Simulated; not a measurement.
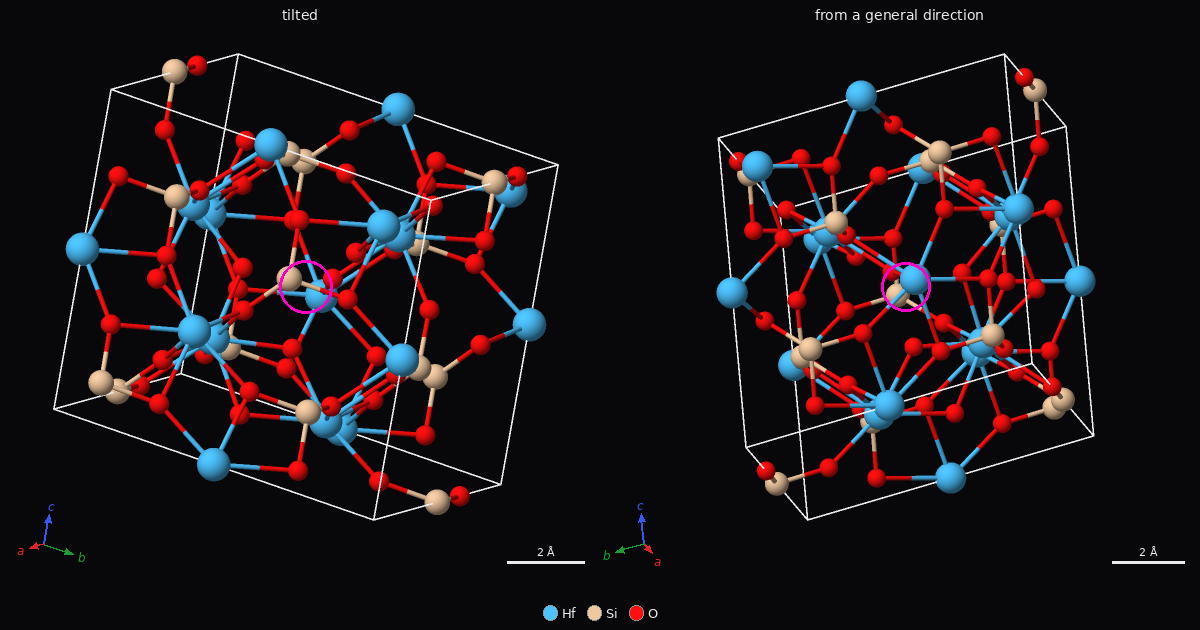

Ball-and-stick drawing of the structure, looking slightly off an axis and from a general direction. One supercell is framed, with atoms on its boundary repeated. The host is HfSiO4, in a cell of 48 sites, and the cell is neutral. A ring marks the defect's site.

Which defect is modelled here, and what are its neighbours?

A silicon vacancy. Around the empty site lie four O at about 1.8 Å.

Results below were computed with an electronic-structure code, DFT PBE, scalar-relativistic, plane waves, PAW; the settings were plane waves up to 420 eV, k-point mesh 2×2×2, Gaussian smearing of 0.01 eV, collinear spins.

Is there a net moment in the defective cell?

Yes, 4.0 μB in the cell.

The atoms were relaxed in the host's cell with DFT PBE, scalar-relativistic, plane waves, PAW.

The PBE relaxation behind this (47 atoms in its input) took 4 min of wall time on 4 threads of Intel Xeon Platinum 8259CL (Skylake/Cascade Lake), with a peak memory of 3.1 GiB. The machine was shared, so the time is rough. The program was a development build.
